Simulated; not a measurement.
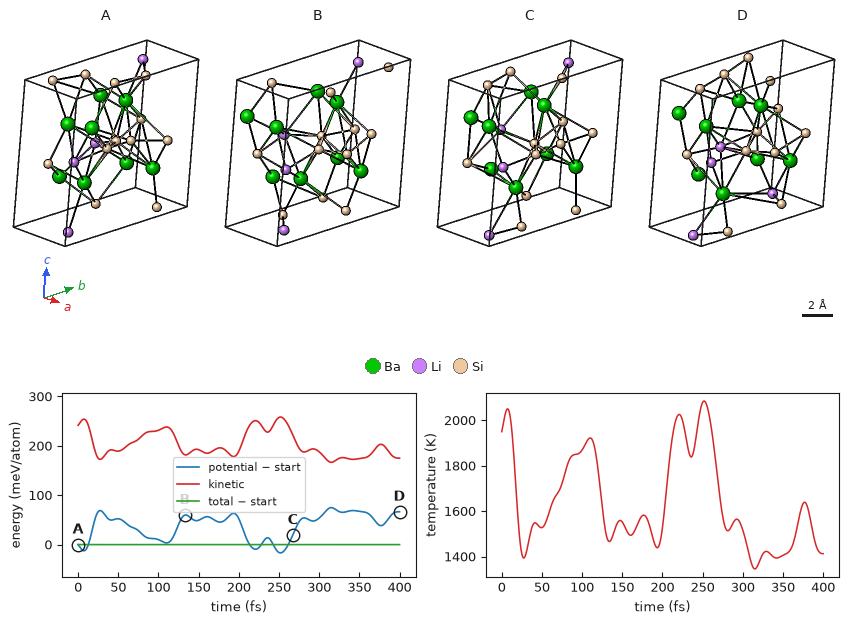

First-principles dynamics of a 24-atom cell of Ba₂LiSi₃, 400 fs long. It starts from the last geometry of an earlier run, with fresh velocities. Frames (A at 0 fs, B at 133 fs, C at 267 fs, D at 400 fs) and the history of the run. A ball-and-stick model of the reduced simulation cell, seen slightly off an axis. Atoms that leave the cell re-enter on the other side. Bonds to atoms that aren't drawn are left out. Lengths and directions refer to the drawn axes.

Theory: DFT PBEsol, scalar-relativistic, plane waves, PAW. Settings: plane-wave cutoff 420 eV; k-point mesh 1 × 1 × 1; Fermi-Dirac smearing 0.05 eV; constant energy (NVE); velocities drawn for 1950 K; time step 1 fs.

What do the frames and curves show?

The mean temperature in the second half is 1629 K (standard deviation 233 K). The potential energy still changes at the end, so equilibrium isn't shown. The potential energy in the second half lies on average 39.7 meV per atom above the first frame. Root-mean-square distances from the starting positions over the second half, with the common drift of all atoms taken out: Li 0.98 Å, Si 0.67 Å, Ba 0.57 Å. Against the typical shortest distance between atoms in the first frame, about 2.5 Å these are large excursions, but over 400 fs one can't yet tell strong vibration from the start of diffusion. Bond changes: one Si–Si bond breaks at about 284 fs.

Cost: 15 min on 1 thread of Intel(R) Xeon(R) 6975P-C (Granite Rapids) (shared host), peak memory 0.85 GiB.
